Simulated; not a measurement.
## Si₄C₅: single-point calculation (part 3 of 3)

The same run, continued: Si₄C₅ (slab, 9 atoms in the cell); DFT PBE, scalar-relativistic, plane waves, PAW, PAW set soft_1, spin-polarised; cutoff 420 eV, 9×6×1 k-mesh, Gaussian smearing of 0.05 eV, collinear spins. The structure derives from an entry of the Crystallography Open Database.

Geometry of the input (Å; fractional positions):
```
3.0967  0.0000  0.0000
0.0000  4.3795  0.0000
0.0000  0.0000  21.6332
Si 0.5000  0.5000  0.1849
C  0.0000  0.2500  0.1849
Si 0.0000  0.0000  0.2565
C  0.5000  0.7500  0.2565
Si 0.5000  0.4971  0.3308
C  0.0000  0.2559  0.3296
Si 0.0000  0.9499  0.3880
C  0.5000  0.7547  0.3991
C  0.5000  0.7547  0.4763
```

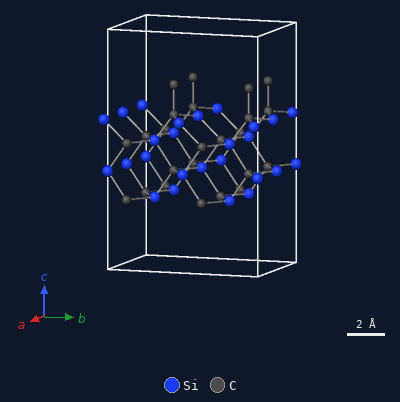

Figure 1. The input geometry (ball-and-stick view of the 2 × 2 repeat of the cell, with the vacuum cut short, seen slightly off an axis). An atom can appear more than once, as a periodic image.

```
at 3 of the mixer's solves, the last at iteration 18, it left a direction of its history that read negative out of its fit and stepped the other way along it
WARN: The output density's exchange-correlation potential varies sharply where the density is thin. Do not read a vacuum level from v_tot or v_xc, or from such a field of the output density. On a cell that repeats whose density bears no net charge and no dipole along the vacuum's axis use v_es (v_loc + v_h of the components); under efield.dipole_correction with no amplitude use v_es + v_field, which holds any external_charges[].barrier, or the levels of the report's work_function block, which leave it out; under a non-zero efield.amplitude the vacuum is tilted and has no level; on a cell that repeats and bears such a dipole with no correction it is tilted too, and efield.dipole_correction with no amplitude gives each side of its ramp a level where efield: is served; in a cell that repeats whose density bears a net charge (total_charge, or a fill off its count) it is curved and has none; of a slab under crystal.periodic whose density bears no net charge use v_es, which has a level on each side, short of where the two are joined; of another it falls or rises all the way out and has none; of a slab beside external_charges read slab_vacuum_level instead, which it has where they leave it neutral. The grid or the basis barely resolves most such structure, and the values can differ between equally converged runs; as a rule a tighter scf.convergence.dr2_threshold does not remove it. Where the density itself ripples (under the LDA too) a higher basis.ecutwfc lessens it. The files hold the spikes' plane waves up to the density's cutoff. Files: v_tot_of_output_density and the like, and their columns of v_z.tsv (output.write_potential); v_xc_of_output_density and the like, and their columns of v_comp_z.tsv (output.write_potential_components). Measured: with its Gaussian average of σ = 0.25 Å subtracted twice, the exchange-correlation potential is over 0.1 eV at 164 of the grid points where the equally averaged density (valence and model cores) is under 1e-3 e/Å³, and 0.287 eV at the most among them, at an averaged density of 1.1e-7 e/Å³. The input density's (outcome.potential() and, of a run that writes arrays, v_tot and v_xc) is over 0.1 eV, so measured, at 37 points of its own thin density, 0.334 eV at the most. See output.write_potential in the manual, Limitations
SCF converged after 33 iterations
Magnetization: 0.3318 μB (18.1659 up, 17.8341 down)
Absolute magnetization: 0.4466 μB (∫|ρ↑−ρ↓|, with the PAW one-centre terms)
Spin contamination: 0.0185 ħ² per cell (⟨S²⟩ above its minimum at these occupations)
Per-site moments (μB) at R_I (Å): [(0.04599480904509933, 0.7822475095102638), (-0.02349089703342588, 0.7822475095102638), (0.0016125821490994368, 0.7822475095102638), (0.00788673758110368, 0.7822475095102638), (0.005655650507065825, 0.7663383370834163), (-0.0018955579330324841, 0.7596706802797493), (0.000713584391933277, 0.7362150157273594), (0.006724018964260965, 0.6888749991703623), (0.04568860485536216, 0.6888749991703623)]
Free energy (F): -3789.312442 eV
Harris-Foulkes:  -3789.312442 eV  (|F-HF|=7.14e-11)
Internal energy: -3789.310642 eV  (E = F + TS)
E sigma→0 (E₀):  -3789.311542 eV
Entropy (-TS):   -0.001800 eV (-0.200 meV/atom)
Fermi energy:    -0.578817 eV
Dipole field:    D = -0.068016 V/Å  (p = -0.110279 e·Å, saw-weighted, corrected)
Work function:   Φ+ = 6.3882 eV   Φ− = 4.9168 eV
Levels:          The Fermi level and band energies are counted from a zero that moves with the ramp; work functions are not
--- Per-component energies (eV) ---
  E_band       = -263.716524
  E_kinetic    = 590.705610
  E_local      = -14472.124943  (includes V_loc(G=0)·N_el)
  E_nonlocal   = 207.848083
  E_hartree    = 6965.657876
  E_xc         = -459.095300
  E_vxc        = -478.324446  (∫ρ·V_xc dr)
  E_paw        = -2543.784041  (= ΣΔE_a)
  E_vpaw       = -42.151415  (= ΣTr[D̂ρ^β])
  E_aug_tail   = 0.000219  (compensation charges beyond the density's cutoff)
  E_efield     = 0.003750  (sawtooth field / dipole correction)
  E_vefield    = -0.985582  (∫n·V_field dr)
  E_ewald      = 5921.478104
  E_smearing   = -0.001800  (= −TS)
  E_closure    = 0.000000  (closes the sum)
  Σ components = -3789.312442   (vs F -3789.312442, Δ=0.00e0)
--- Forces (eV/Å), atoms counted from 1 ---
  atom   1  Si     0.00000000    -2.79180924     1.36965453
  atom   2  C      0.00000000     1.65037935    -0.08418593
  atom   3  Si     0.00000000     0.38685182    -1.55939359
  atom   4  C      0.00000000     0.60789422     0.73472892
  atom   5  Si     0.00000000    -0.27799708    -1.24637759
  atom   6  C      0.00000000    -0.37850773     0.50223428
  atom   7  Si     0.00000000     1.71768350     1.10223296
  atom   8  C      0.00000000    -1.43060730     2.36716425
  atom   9  C      0.00000000     0.51611372    -3.18605970
  max |Σ_I F_I| component: 1.87e-6 eV/Å
--- Band table (eV; the first three rows and the last of 40) ---
  k-point 0 ↑: bands = ["-17.2196", "-15.4529", "-13.7066", "-11.8261", "-10.5167", "-9.3357", "-7.9790", "-6.3873", "-5.8031", "-5.6653", "-5.1738", "-4.1054", "-4.0701", "-3.4642", "-2.8717", "-1.6834", "-1.5345", "-0.3168", "-0.1132", "0.0939", "0.8120", "1.2074", "2.6180", "3.3263", "3.8590", "4.5992", "4.9351", "5.1954"]
  k-point 1 ↑: bands = ["-17.0762", "-15.3691", "-13.8060", "-12.3556", "-10.7634", "-8.6653", "-8.3504", "-6.5346", "-5.5864", "-5.4979", "-4.7266", "-4.2652", "-4.0256", "-3.3183", "-2.9375", "-1.6829", "-1.6281", "-0.6642", "0.1042", "0.2942", "0.9761", "1.1853", "2.8205", "3.4274", "3.9376", "4.4892", "4.7393", "5.3598"]
  k-point 2 ↑: bands = ["-16.6957", "-15.2159", "-14.2162", "-12.9589", "-11.1055", "-8.8638", "-7.7281", "-6.9410", "-5.4034", "-5.0822", "-4.2104", "-3.9820", "-3.9377", "-3.1831", "-3.0964", "-1.9640", "-1.5158", "-0.8926", "-0.1331", "0.9048", "1.1485", "1.4727", "3.0591", "3.6393", "3.9560", "4.5746", "4.7604", "5.7125"]
  k-point 19 ↓: bands = ["-14.7673", "-13.5749", "-12.7995", "-11.3106", "-10.7454", "-10.0967", "-9.4790", "-8.9331", "-8.0263", "-6.3350", "-5.8737", "-5.4185", "-5.0032", "-3.7933", "-3.5948", "-3.0423", "-1.8037", "-1.1398", "-0.0620", "0.0528", "0.8556", "3.4414", "3.9269", "4.2232", "4.6015", "4.8825", "5.5029", "5.6551"]
--- Löwdin populations: 9 sites ---
  site symbol       q [e]    m [muB]
     0     Si      3.0910     0.2335
     1      C      4.8479    -0.0514
     2     Si      3.0002     0.0053
     3      C      4.8976     0.0076
     4     Si      2.9849     0.0166
     5      C      4.9240    -0.0039
     6     Si      3.0114     0.0062
     7      C      4.7018     0.0088
     8      C      4.0918     0.1037
  spilling = 0.012484 (of n_electrons = 36.000000)
```

### File populations.tsv
```
# site	symbol	l	j	q_up	q_dn
# orbitals = lowdin
# n_electrons = 36.000000
# spilling = 0.012484
0	Si	0_3S	-	0.580185	0.530299
0	Si	1_3P	-	1.082075	0.898449
1	C	0_2S	-	0.628260	0.630931
1	C	1_2P	-	1.770020	1.818733
2	Si	0_3S	-	0.484271	0.482009
2	Si	1_3P	-	1.018513	1.015431
3	C	0_2S	-	0.594406	0.590655
3	C	1_2P	-	1.858155	1.854344
4	Si	0_3S	-	0.483385	0.477776
4	Si	1_3P	-	1.017345	1.006370
5	C	0_2S	-	0.584604	0.585235
5	C	1_2P	-	1.875419	1.878712
6	Si	0_3S	-	0.470633	0.470200
6	Si	1_3P	-	1.038166	1.032390
7	C	0_2S	-	0.553125	0.551289
7	C	1_2P	-	1.802186	1.795219
8	C	0_2S	-	0.894550	0.892742
8	C	1_2P	-	1.203177	1.101325
```

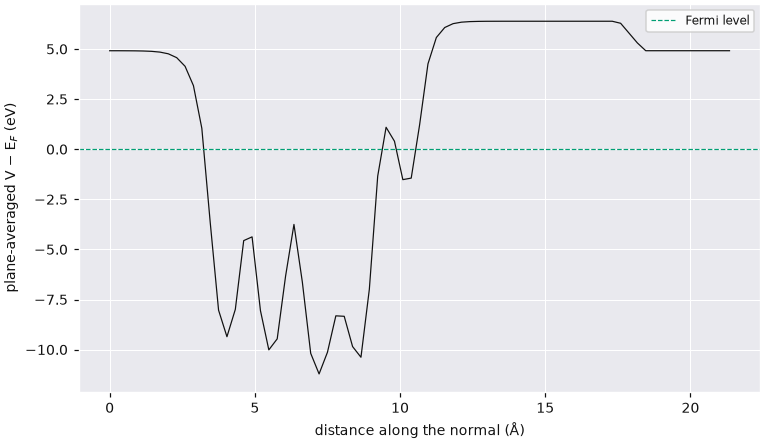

Figure 2. Plane average of the electrostatic potential energy of an electron across the cell, from the Fermi level. The vacuum level lies 6.39 eV above the Fermi level on the upper side and 4.92 eV on the lower.

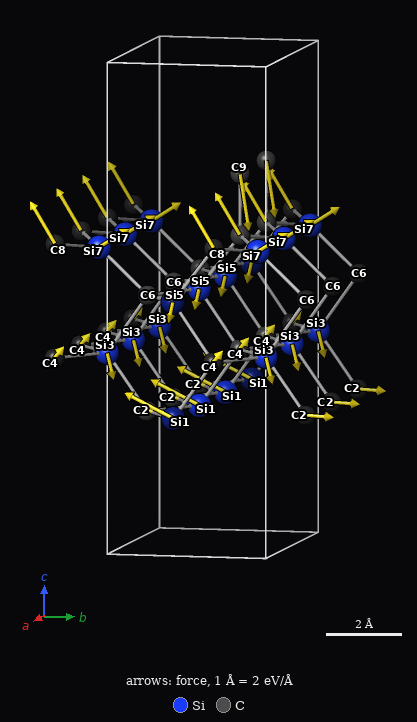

Figure 3. Forces on the atoms as yellow arrows (ball-and-stick view of the 2 × 1 repeat of the cell, with the vacuum cut short, seen slightly off an axis; neighbours outside the cell are drawn fainter; atoms are numbered from 1 in the order of the input). The largest act on C9 (3.23 eV/Å); Si1 (3.11 eV/Å); C8 (2.77 eV/Å); Si7 (2.04 eV/Å), among others. The geometry is not a stationary point of this energy.

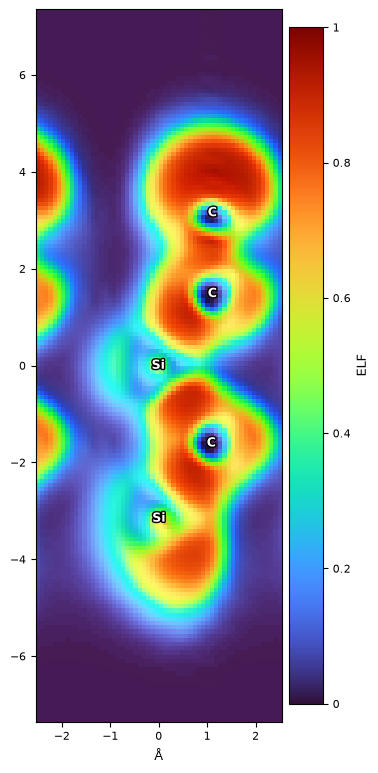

Figure 4. Electron localisation function on the (100) plane of the calculation cell, a cut from vacuum to vacuum. C–C (1.67 Å): the ELF peaks at about 0.85 between the atoms, as expected for localised, shared-pair bonding. Si–C (1.86 Å): the ELF peaks at about 0.90 between the atoms (localised, shared-pair bonding). Si–C (1.95 Å): the ELF peaks at about 0.90 between the atoms, as expected for localised, shared-pair bonding. The fields are those of the smooth PAW valence density.

### Results in brief

```tsv
quantity	value
outcome	converged
electrons treated	36
free energy	−3789.3124 eV
work function, top face	6.39 eV
work function, bottom face	4.92 eV
Fermi energy	−0.579 eV
gap on the k-point mesh	none (metallic)
net moment of the cell	0.33 μB
integrated absolute moment	0.45 μB
work function (upper face)	6.39 eV
largest force (length of the vector)	3.228 eV/Å
wall time	2.3 min
peak memory	0.56 GiB
```

### Remarks

Warnings of the run: the exchange-correlation potential is rough where the density is thin.

Hardware: one thread of Arm Neoverse V1. The host was shared, and the program was a development build.
